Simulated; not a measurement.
# ZnO₂: 5 runs along one coordinate

System: ZnO₂ (R-3, 12 atoms in the cell).
Method: DFT LDA, scalar-relativistic, plane waves, PAW, PAW set soft_1, no spin polarisation.

The 5 runs differ only in the geometry, by a strain of the cell at fixed fractional positions. Against run 3, the strain is εxx = −0.88 η, εxy = η, εxz = η, εyy = −0.88 η, εyz = η and εzz = −0.88 η. The structure derives from a Materials Project entry.

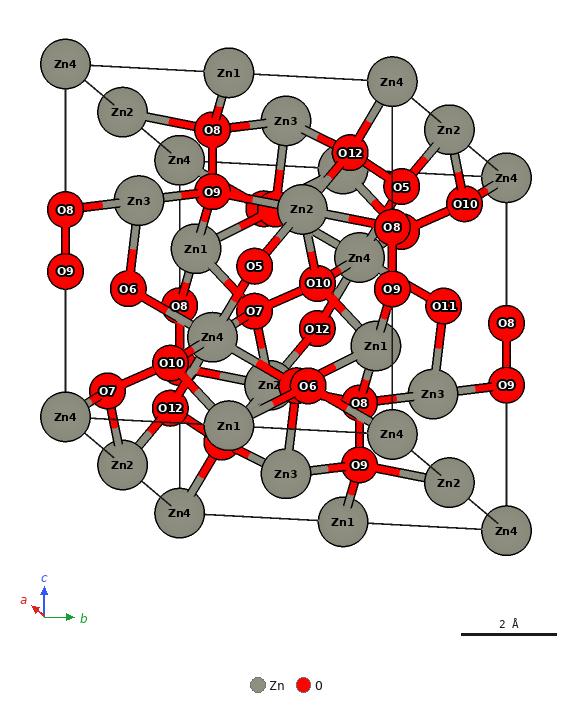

Figure 1. The structure of run 3 (ball-and-stick view of the cell 3 times as large as that of the calculation, set on its symmetry axes, seen at an oblique angle; atoms are numbered from 1 in the order of the input). An atom can appear more than once, as a periodic image.

## Input of run 3
```yaml
crystal:
  lattice:
    - [4.8066886254, -0.1435571268, -0.1435571268]
    - [-0.1435571268, 4.8066886254, -0.1435571268]
    - [-0.1435571268, -0.1435571268, 4.8066886254]
  atoms:
    - { symbol: Zn, position: [0.0, 0.5, 0.5] }
    - { symbol: Zn, position: [0.5, 0.5, 0.0] }
    - { symbol: Zn, position: [0.5, 0.0, 0.5] }
    - { symbol: Zn, position: [0.0, 0.0, 0.0] }
    - { symbol: O, position: [0.4124106084, 0.0875893916, 0.9124106084] }
    - { symbol: O, position: [0.0875893916, 0.9124106084, 0.4124106084] }
    - { symbol: O, position: [0.9124106084, 0.4124106084, 0.0875893916] }
    - { symbol: O, position: [0.5875893916, 0.5875893916, 0.5875893916] }
    - { symbol: O, position: [0.4124106084, 0.4124106084, 0.4124106084] }
    - { symbol: O, position: [0.0875893916, 0.5875893916, 0.9124106084] }
    - { symbol: O, position: [0.9124106084, 0.0875893916, 0.5875893916] }
    - { symbol: O, position: [0.5875893916, 0.9124106084, 0.0875893916] }
basis:
  ecutwfc: 520.0
kpoints:
  mp_grid: { grid: [6, 6, 6] }
hamiltonian:
  xc: lda
  pseudopotentials: { kind: paw, paw: { folder: soft_1 } }
scf:
  occupations: { method: gaussian, width: 0.05 }
output:
  forces: true
  stress: true
  eigenvalues: true
```

Command:
```bash
dft run input.yaml --threads 4 --pin off --max-ram 8192MiB --backend cpu --events-out ev --progress --plain --runs-dir out
```

Lattice vectors (Å) and fractional positions of run 3:
```
   4.806689   -0.143557   -0.143557
  -0.143557    4.806689   -0.143557
  -0.143557   -0.143557    4.806689
Zn  0.000000  0.500000  0.500000
Zn  0.500000  0.500000 -0.000000
Zn  0.500000  0.000000  0.500000
Zn  0.000000  0.000000  0.000000
O   0.412411  0.087589  0.912411
O   0.087589  0.912411  0.412411
O   0.912411  0.412411  0.087589
O   0.587589  0.587589  0.587589
O   0.412411  0.412411  0.412411
O   0.087589  0.587589  0.912411
O   0.912411  0.087589  0.587589
O   0.587589  0.912411  0.087589
```

Run 4 differs from it as follows:
```diff
-    - [4.8066886254, -0.1435571268, -0.1435571268]
-    - [-0.1435571268, 4.8066886254, -0.1435571268]
-    - [-0.1435571268, -0.1435571268, 4.8066886254]
+    - [4.7384663532, -0.0713455431, -0.0713455431]
+    - [-0.0713455431, 4.7384663532, -0.0713455431]
+    - [-0.0713455431, -0.0713455431, 4.7384663532]
```

## Results, with one run withheld

| run | strain parameter η (%) | free energy per atom, from the lowest run given (meV) | pressure (GPa) | gap on the mesh (eV) |
| --- | --- | --- | --- | --- |
| 1 | −3.0629 | 135.04 | −10.43 | 0.86 |
| 2 | −1.5227 | 53.20 | −5.75 | 1.34 |
| 3 | 0.0000 | 0.00 | 0.50 | 1.82 |
| 4 | 1.5078 | ? | ? | ? |
| 5 | 2.9998 | 2.95 | 19.20 | 2.64 |

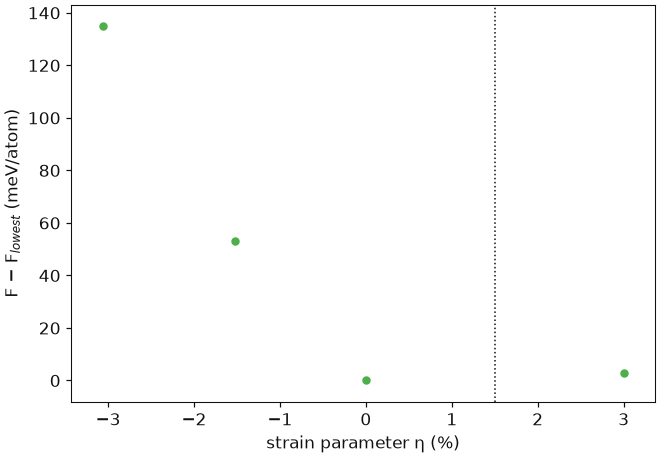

Figure 2. Free energy per atom of the runs given; the dotted line marks run 4.

What should run 4 give?

A quadratic polynomial in the coordinate, fitted to the 4 runs given, misses them by at most 2.02 meV per atom. With x = η + 0.3964, it reads F = 11.202 − 27.276 x + 7.2934 x² (meV per atom). At run 4 it gives −14.29 meV per atom, and the run itself gives −18.79. The fit has its minimum at η = 1.4735 %. The gap on the mesh goes, without turning, from 0.86 eV in run 1 to 2.64 eV in run 5; run 4 has 2.26 eV. These are gaps of this functional on this mesh, which can miss the band edges; they aren't the measured gap.

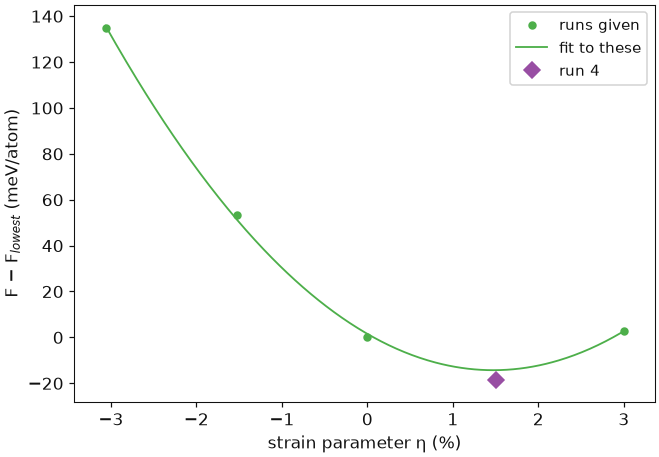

Figure 3. The fit and the withheld run.

## Output, shortened to warnings, some set-up lines, iterations and results (run 4)
```
Warning: [file] the record states the generating functional pbe (its physics header spells it `PBE`), which answers neither for hamiltonian.xc's functional nor for the lda family's — results may be inconsistent (PPs are generated against a specific XC)
Warning: [file] the record states the generating functional pbe (its physics header spells it `PBE`), which answers neither for hamiltonian.xc's functional nor for the lda family's — results may be inconsistent (PPs are generated against a specific XC)
Basis set: ecut = 520 eV, 2865 PW (Γ)
Symmetry: 6 space group operations
k-points: 40 of 216
Initial density: superposition of atomic densities (chi_scale 0.1, normalization cell, long waves kept (reshape's long-wave potential 0.00 eV rms))
[...]
SCF iter   1: F=—  HF=-17424.726356 eV  |F-HF|=—  |Δ(HF+E_count)|=         —  Δρ=1.86e-1  dr2=2.19e1  ethr=3.10e-3  ⟨swp⟩=6.5  Hψ=10045  notcnv=0  defer=27
SCF iter   2: F=—  HF=-17417.903054 eV  |F-HF|=—  |Δ(HF+E_count)|=    6.82e0  Δρ=6.61e-2  dr2=2.88e0  ethr=3.10e-3  ⟨swp⟩=3.9  Hψ=6087  notcnv=0  defer=232
SCF iter   3: F=—  HF=-17416.474716 eV  |F-HF|=—  |Δ(HF+E_count)|=    1.43e0  Δρ=3.15e-2  dr2=8.17e-1  ethr=3.00e-3  ⟨swp⟩=2.0  Hψ=4474  notcnv=0  defer=236
SCF iter   4: F=—  HF=-17416.245048 eV  |F-HF|=—  |Δ(HF+E_count)|=   2.30e-1  Δρ=1.50e-2  dr2=8.22e-2  ethr=8.52e-4  ⟨swp⟩=3.0  Hψ=4180  notcnv=0  defer=236
SCF iter   5: F=—  HF=-17416.294423 eV  |F-HF|=—  |Δ(HF+E_count)|=   4.94e-2  Δρ=3.48e-3  dr2=7.67e-3  ethr=8.56e-5  ⟨swp⟩=2.2  Hψ=4479  notcnv=0  defer=254
SCF iter   6: F=—  HF=-17416.290808 eV  |F-HF|=—  |Δ(HF+E_count)|=   3.62e-3  Δρ=1.15e-3  dr2=7.31e-4  ethr=7.99e-6  ⟨swp⟩=2.0  Hψ=3651  notcnv=0  defer=94
SCF iter   7: F=—  HF=-17416.290976 eV  |F-HF|=—  |Δ(HF+E_count)|=   1.68e-4  Δρ=2.36e-4  dr2=4.79e-5  ethr=7.61e-7  ⟨swp⟩=2.6  Hψ=3863  notcnv=0  defer=94
SCF iter   8: F=—  HF=-17416.290983 eV  |F-HF|=—  |Δ(HF+E_count)|=   6.87e-6  Δρ=1.33e-4  dr2=8.79e-6  ethr=4.99e-8  ⟨swp⟩=2.0  Hψ=3648  notcnv=0  defer=94
SCF iter   9: F=—  HF=-17416.290977 eV  |F-HF|=—  |Δ(HF+E_count)|=   6.25e-6  Δρ=2.90e-5  dr2=5.05e-7  ethr=9.16e-9  ⟨swp⟩=2.0  Hψ=3697  notcnv=0  defer=94
SCF iter  10: F=-17416.290977 eV  HF=-17416.290977 eV  |F-HF|=7.32e-9  |Δ(HF+E_count)|=   7.64e-8  Δρ=5.39e-6  dr2=2.67e-8  ethr=1.04e-10  ⟨swp⟩=10.2  Hψ=10496  notcnv=0
SCF 1 converged in 10 iterations: F = -17416.290977 eV  dr2 = 2.67e-8
SCF converged after 10 iterations
Free energy (F): -17416.290977 eV
Harris-Foulkes:  -17416.290977 eV  (|F-HF|=7.32e-9)
Internal energy: -17416.290977 eV  (E = F + TS)
E sigma→0 (E₀):  -17416.290977 eV
Fermi energy:    11.228291 eV
--- Per-component energies (eV) ---
  E_band       = 229.661911
  E_kinetic    = 1932.532561
  E_local      = -9109.971091  (includes V_loc(G=0)·N_el)
  E_nonlocal   = 3758.209704
  E_hartree    = 3319.828385
  E_xc         = -870.652674
  E_vxc        = -926.176296  (∫ρ·V_xc dr)
  E_paw        = -8526.842997  (= ΣΔE_a)
  E_vpaw       = -2064.587224  (= ΣTr[D̂ρ^β])
  E_aug_tail   = 0.002121  (compensation charges beyond the density's cutoff)
  E_ewald      = -7926.400932
  E_core_change = 7.003946  (= ΣΔE_core)
  E_smearing   = -0.000000  (= −TS)
  E_closure    = 0.000000  (closes the sum)
  Σ components = -17416.290977   (vs F -17416.290977, Δ=0.00e0)
--- Forces (eV/Å), atoms counted from 1 ---
  atom   1  Zn     0.00000000     0.00000000     0.00000000
  atom   2  Zn    -0.00000000     0.00000000     0.00000000
  atom   3  Zn     0.00000000     0.00000000    -0.00000000
  atom   4  Zn     0.00000000     0.00000000    -0.00000000
  atom   5  O     -0.04800720    -0.25175021    -0.03108892
  atom   6  O     -0.25175021    -0.03108892    -0.04800720
  atom   7  O     -0.03108892    -0.04800720    -0.25175021
  atom   8  O      0.95777510     0.95777510     0.95777510
  atom   9  O     -0.95777510    -0.95777510    -0.95777510
  atom  10  O      0.03108892     0.04800720     0.25175021
  atom  11  O      0.25175021     0.03108892     0.04800720
  atom  12  O      0.04800720     0.25175021     0.03108892
  max |Σ_I F_I| component: 1.70e-16 eV/Å
--- Stress (GPa, compression-positive) ---
        8.686416       3.892906       3.892905
        3.892905       8.686416       3.892906
        3.892906       3.892905       8.686416
  P = ⅓ Tr σ = 8.6864 GPa (86.864 kbar)
```

Warnings of the run: the PAW datasets were made with another functional.

Run times: 5 timed runs behind this (LDA single point; inputs of 12 atoms) took 5.2 to 8.7 s of wall time each (median 8.3 s), on 4 threads of Intel Xeon Platinum 8259CL (Skylake/Cascade Lake). The hosts were shared, and the program was a development build.
